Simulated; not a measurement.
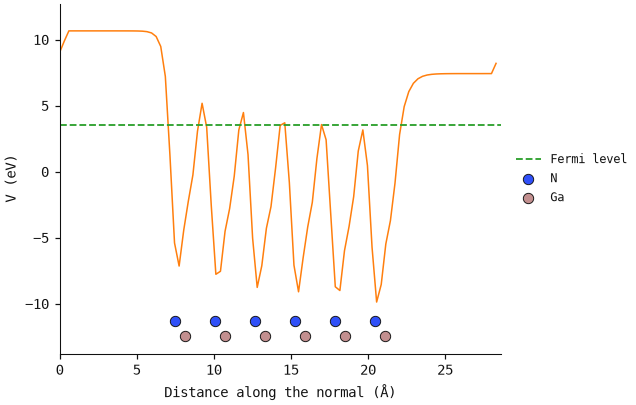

Plane-averaged electrostatic potential energy of an electron across the slab; circles at the bottom mark the heights of the atoms.

This input was run:

```
crystal:
  lattice:
    - [3.1825784921, 0.0, 0.0]
    - [-1.5912892461, 2.7561938237, 0.0]
    - [0.0, 0.0, 28.6033856423]
  atoms:
    - { symbol: "N", position: [0.3333333333, 0.6666666667, 0.2622067224] }
    - { symbol: Ga, position: [0.6666666667, 0.3333333333, 0.2845754192] }
    - { symbol: "N", position: [0.6666666667, 0.3333333333, 0.3528502941] }
    - { symbol: Ga, position: [0.3333333333, 0.6666666667, 0.3752189909] }
    - { symbol: "N", position: [0.3333333333, 0.6666666667, 0.4434938658] }
    - { symbol: Ga, position: [0.6666666667, 0.3333333333, 0.4658625625] }
    - { symbol: "N", position: [0.6666666667, 0.3333333333, 0.5341374375] }
    - { symbol: Ga, position: [0.3333333333, 0.6666666667, 0.5565061342] }
    - { symbol: "N", position: [0.3333333333, 0.6666666667, 0.6247810091] }
    - { symbol: Ga, position: [0.6666666667, 0.3333333333, 0.6471497059] }
    - { symbol: "N", position: [0.6666666667, 0.3333333333, 0.7154245808] }
    - { symbol: Ga, position: [0.3333333333, 0.6666666667, 0.7377932776] }
basis:
  ecutwfc: 420
kpoints:
  mp_grid: { grid: [9, 9, 1] }
hamiltonian:
  xc: pbesol
scf:
  occupations: { method: fixed }
  max_iter: 64
output:
  forces: true
  stress: true
  eigenvalues: true
efield:
  axis: 3
  dipole_correction: true
  ramp_width: 0.04
```

Launched with:
```bash
dft run input.yaml --threads 1 --pin off --max-ram 2560MiB --backend cpu --events-out ev --progress --plain --runs-dir out
```

### Read off the work function of each face.

The work function is 3.87 eV at the right face and 7.10 eV at the left.

### Do the two faces differ, and what does that say about the slab's dipole?

The vacuum level is 3.24 eV higher at the left than at the right, so the slab carries a dipole along its normal; the ramp in the vacuum, at or near the edge of the plot, is the dipole correction that keeps each side flat.

### How thick are slab and vacuum?

The outermost atoms are 13.6 Å apart, which leaves 15.0 Å of vacuum in a cell 28.6 Å high.

The atoms aren't at rest in this cell (largest force 2.0 eV/Å), so the relaxed material can differ.

Time and hardware: the PBEsol single point behind this (12 atoms in its input) took 41 s (wall time) on one thread of Arm Neoverse V1, with a peak memory of 0.49 GiB. The host was shared with other jobs. The program was a development build.
